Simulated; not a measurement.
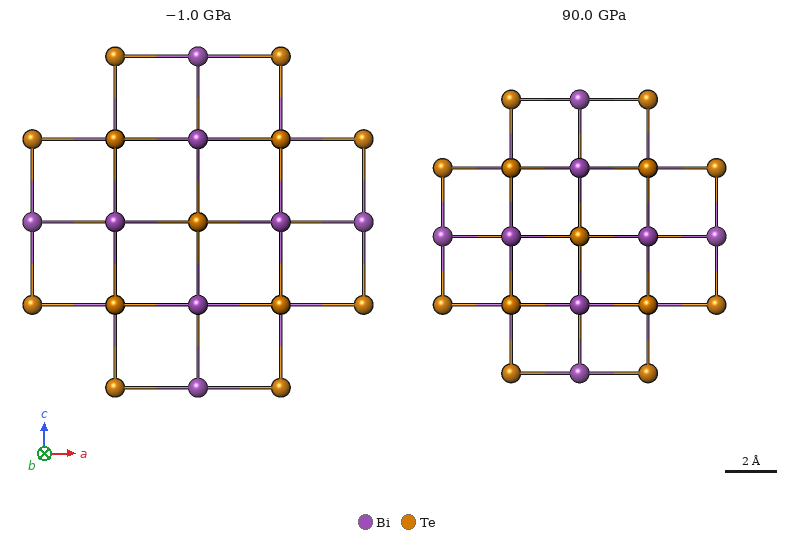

Crystalline BiTe (set up in Fm-3m), relaxed (cell and atoms) at several target pressures. The picture shows the first and the last member. Style: ball-and-stick. Shown: the conventional cell (4 times the calculation's cell), along the b axis. Lengths and directions refer to the drawn axes.

Computed with an electronic-structure code: DFT PBE, scalar-relativistic, plane waves, PAW. (plane-wave cutoff 420 eV; k-point mesh 12 × 12 × 12 at −1.0 to 50.0, 14 × 14 × 14 at 90.0 GPa; occupations gaussian; smearing width 0.1 eV; no spin polarisation; cell and atoms relaxed; force threshold 0.008 eV/Å)

| pressure (GPa) | volume (Å³/atom) | a (Å) |
| --- | --- | --- |
| −1.0 | 35.146 | 6.551 |
| 0.0 | 34.366 | 6.502 |
| 1.0 | 33.669 | 6.458 |
| 4.0 | ? | ? |
| 12.0 | 28.946 | 6.141 |
| 25.0 | 25.981 | 5.924 |
| 50.0 | 22.745 | 5.667 |
| 90.0 | 19.843 | 5.415 |

One row is withheld. What does the calculation give there?

Answer. Murnaghan's form V = V₀(1 + B′P/B₀)^(−1/B′), with V₀ = 34.366 Å³ from the row at zero pressure, fits the other rows with B₀ = 50.4 GPa and B′ = 3.72 (largest miss 0.064 Å³). At 4.0 GPa it gives 34.366 × (1 + 3.72 × 4.0/50.4)^(−1/3.72) = 32.057 Å³ per atom. The calculation gives 31.967 Å³/atom (a = 6.347 Å). The estimate is 0.090 Å³/atom too high. From the first member to the last: Bi–Te 3.276 → 2.707 Å.

The whole series:

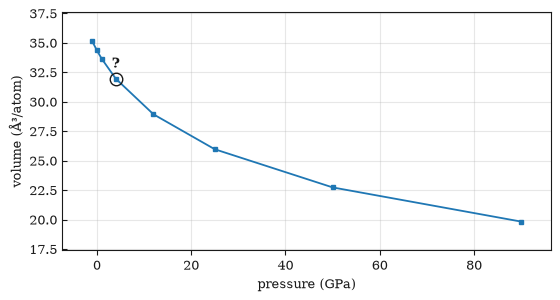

Whether another phase lies lower wasn't checked.

Cost: 8 of the runs behind this (inputs of 2 atoms) took 4.2 to 22 s of wall time each (median 18 s), on 1 to 2 threads of AMD EPYC 9R45 (Zen 5) or Arm Neoverse V2. For example: PBE cell relaxation, 4.2 s on 2 threads. Launch command of the longest: `dft run input.yaml --threads 1 --pin off --max-ram 2560MiB --backend cpu --events-out ev --progress --plain --runs-dir out`. The hosts were shared, and the program was a development build.
